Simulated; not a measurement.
## Au: 5 runs along one coordinate

System: Au (P-1, 2 atoms in the cell).
Method: Kohn-Sham DFT of a periodic cell, PBEsol, built-in PAW, no spin polarisation.

The 5 runs differ only in the geometry, by an even scaling of the cell at fixed fractional positions. The structure derives from a Materials Project entry.

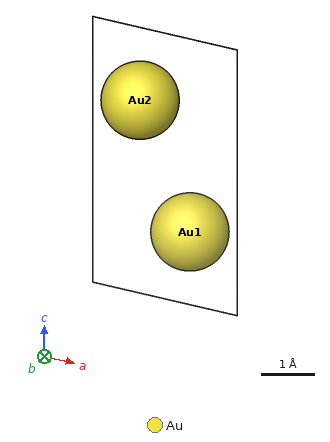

Figure 1. The structure of run 3 (spheres-only view of the cell of the calculation, along the b axis; atoms are numbered from 1 in the order of the input).

### Input of run 3
```yaml
crystal:
  lattice:
    - [2.8154890579, 0.0, 0.0]
    - [-0.0129553469, 2.8201795887, 0.0]
    - [-1.1378916452, -1.1854109603, 4.9240140333]
  atoms:
    - { symbol: Au, position: [0.672862, 0.665962, 0.274055] }
    - { symbol: Au, position: [0.327138, 0.334038, 0.725945] }
hamiltonian:
  xc: pbesol
  pseudopotentials: { kind: paw }
kpoints:
  mp_grid: { grid: [10, 10, 6] }
scf:
  occupations: { method: fermi_dirac, width: 0.05 }
output:
  forces: true
  stress: true
  eigenvalues: true
```

Command:
```bash
dft run input.yaml --threads 2 --pin off --max-ram 5632MiB --backend cpu --events-out ev --progress --plain --runs-dir out
```

Run 2 differs from it as follows:
```diff
-    - [2.8154890579, 0.0, 0.0]
-    - [-0.0129553469, 2.8201795887, 0.0]
-    - [-1.1378916452, -1.1854109603, 4.9240140333]
+    - [2.7965925888, 0.0, 0.0]
+    - [-0.0128683956, 2.8012516386, 0.0]
+    - [-1.1302545584, -1.1774549423, 4.8909659635]
```

### Results, with one run withheld

```csv
run,volume per atom (Å³),"free energy per atom, from the lowest run given (meV)",pressure (GPa)
1,18.376,0.00,−0.21
2,19.158,?,?
3,19.549,32.10,−7.98
4,20.331,80.06,−11.50
5,20.722,109.85,−12.88
```

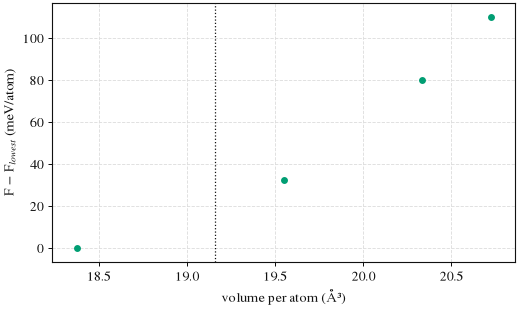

Figure 2. Free energy per atom of the runs given; the dotted line marks run 2.

What should run 2 give?

A quadratic polynomial in V^(−2/3) (the Birch–Murnaghan form), fitted to the 4 runs given, misses them by at most 0.22 meV per atom. With x = V^(−2/3) − 0.13705 Å⁻², it reads F = 40.499 − 11670 x + 8.3732e+05 x² (meV per atom). At run 2 it gives 15.68 meV per atom, and the run itself gives 15.26. The slope of the fit gives a pressure −dF/dV of −5.67 GPa there, and the run prints −5.77 GPa. The two needn't agree exactly: the fit is approximate, and the printed stress carries an error of its own. The fit has no minimum inside this range.

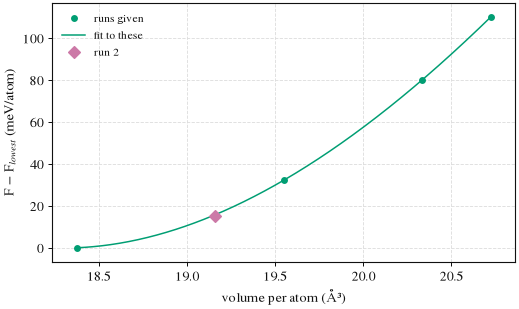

Figure 3. The fit and the withheld run.

### Output, shortened to warnings, some set-up lines, iterations and results (run 2)
```
Basis set: ecut = 420 eV, 751 PW (Γ), exchange–correlation on 40×40×72 points (8 copies of the dense FFT grid, shifted against one another)
Symmetry: 2 space group operations
k-points: 304 of 600
Initial density: superposition of atomic densities (neutral atoms: chi_scale 0, normalization atom), corrected by the library's trained network
[...]
SCF iter   1: F=—  HF=-26013.887480 eV  |F-HF|=—  |Δ(HF+E_count)|=         —  Δρ=6.17e-3  dr2=1.42e-2  ethr=1.77e-3  ⟨swp⟩=5.3  Hψ=26832  notcnv=0
SCF iter   2: F=—  HF=-26013.885350 eV  |F-HF|=—  |Δ(HF+E_count)|=   2.13e-3  Δρ=2.70e-3  dr2=2.52e-3  ethr=3.74e-5  ⟨swp⟩=2.4  Hψ=12792  notcnv=0
SCF iter   3: F=—  HF=-26013.884782 eV  |F-HF|=—  |Δ(HF+E_count)|=   5.68e-4  Δρ=7.10e-4  dr2=1.36e-4  ethr=6.63e-6  ⟨swp⟩=2.0  Hψ=9440  notcnv=0
SCF iter   4: F=—  HF=-26013.884806 eV  |F-HF|=—  |Δ(HF+E_count)|=   2.43e-5  Δρ=1.58e-4  dr2=1.09e-5  ethr=3.57e-7  ⟨swp⟩=2.6  Hψ=11984  notcnv=0
SCF iter   5: F=—  HF=-26013.884802 eV  |F-HF|=—  |Δ(HF+E_count)|=   4.36e-6  Δρ=5.00e-5  dr2=1.60e-6  ethr=2.86e-8  ⟨swp⟩=2.1  Hψ=10288  notcnv=0
SCF iter   6: F=-26013.884802 eV  HF=-26013.884802 eV  |F-HF|=3.49e-8  |Δ(HF+E_count)|=   7.78e-8  Δρ=1.25e-5  dr2=8.22e-8  ethr=2.63e-10  ⟨swp⟩=3.6  Hψ=29907  notcnv=0
SCF 1 converged in 6 iterations: F = -26013.884802 eV  dr2 = 8.22e-8
SCF converged after 6 iterations
Free energy (F): -26013.884802 eV
Harris-Foulkes:  -26013.884802 eV  (|F-HF|=3.49e-8)
Internal energy: -26013.881242 eV  (E = F + TS)
E sigma→0 (E₀):  -26013.883022 eV
Entropy (-TS):   -0.003560 eV (-1.780 meV/atom)
Fermi energy:    17.203120 eV
--- Per-component energies (eV) ---
  E_band       = -524.080512
  E_kinetic    = 1207.845496
  E_local      = -3916.586181  (includes V_loc(G=0)·N_el)
  E_nonlocal   = 155.047500
  E_hartree    = 1652.413453
  E_xc         = -451.979145
  E_vxc        = -547.615052  (∫ρ·V_xc dr)
  E_paw        = -19131.489815  (= ΣΔE_a)
  E_vpaw       = -727.592360  (= ΣTr[D̂ρ^β])
  E_aug_tail   = 0.002766  (compensation charges beyond the density's cutoff)
  E_ewald      = -5529.754274
  E_core_change = 0.618958  (= ΣΔE_core)
  E_smearing   = -0.003560  (= −TS)
  E_closure    = -0.000000  (closes the sum)
  Σ components = -26013.884802   (vs F -26013.884802, Δ=0.00e0)
--- Forces (eV/Å), atoms counted from 1 ---
  atom   1  Au     0.02966574     0.02693930     0.10017850
  atom   2  Au    -0.02966574    -0.02693930    -0.10017850
  max |Σ_I F_I| component: 0.00e0 eV/Å
--- Stress (GPa, compression-positive) ---
       -6.377583       0.249601       0.823643
        0.249601      -6.669054       0.634026
        0.823643       0.634026      -4.260531
  P = ⅓ Tr σ = -5.7691 GPa (-57.691 kbar)
```

Notes: Spin–orbit coupling is left out, which matters for Au.
